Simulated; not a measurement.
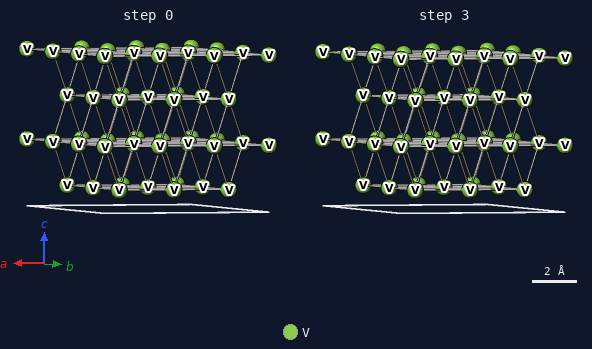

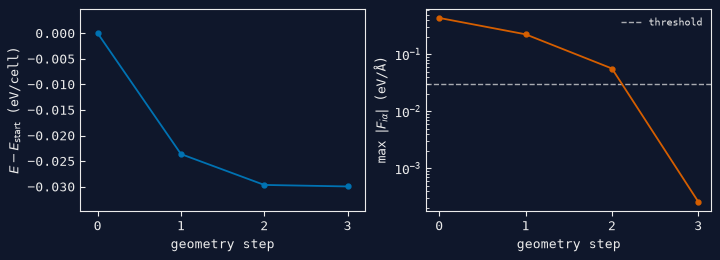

First and last geometry of a constrained relaxation of a slab of composition V (cut from the Im-3m phase), with the history of the run. A ball-and-stick model of the 3 × 3 repeat of the cell, outlined in the plane, without the vacuum, seen from a free direction.

Case: clean slab, lower half held. The slab is the (1 1 0) face of V. 2 atoms are held fixed.

Method: DFT PBEsol, scalar-relativistic, plane waves, PAW. (plane-wave cutoff 420 eV; k-point mesh 12 × 12 × 1; occupations gaussian; smearing width 0.1 eV; no spin polarisation; dipole correction; atoms relaxed in a fixed cell; force threshold 0.03 eV/Å; at most 70 steps)

> Did the run converge, and what did it change?

It converged. The largest move is that of a V atom, 0.14 Å along the normal (−c). The cell stays as it was. Near-neighbour distances that change, for instance: V–V 2.562 → 2.467 Å, V–V 2.959 → 2.877 Å, V–V 2.562 → 2.546 Å, V–V 2.959 → 2.945 Å. Among the angles between lasting bonds that change: V–V–V 70.5° → 73.7°. The energy falls by 30.0 meV per cell of the calculation in 3 geometry steps. Largest force component left free by the constraints: 0.44 eV/Å at the start, 0.00026 eV/Å at the end.

Run time: a run of the PBEsol relaxation behind this (4 atoms in its input) took 83 s (wall time) on one thread (processor not recorded). The program was a development build.
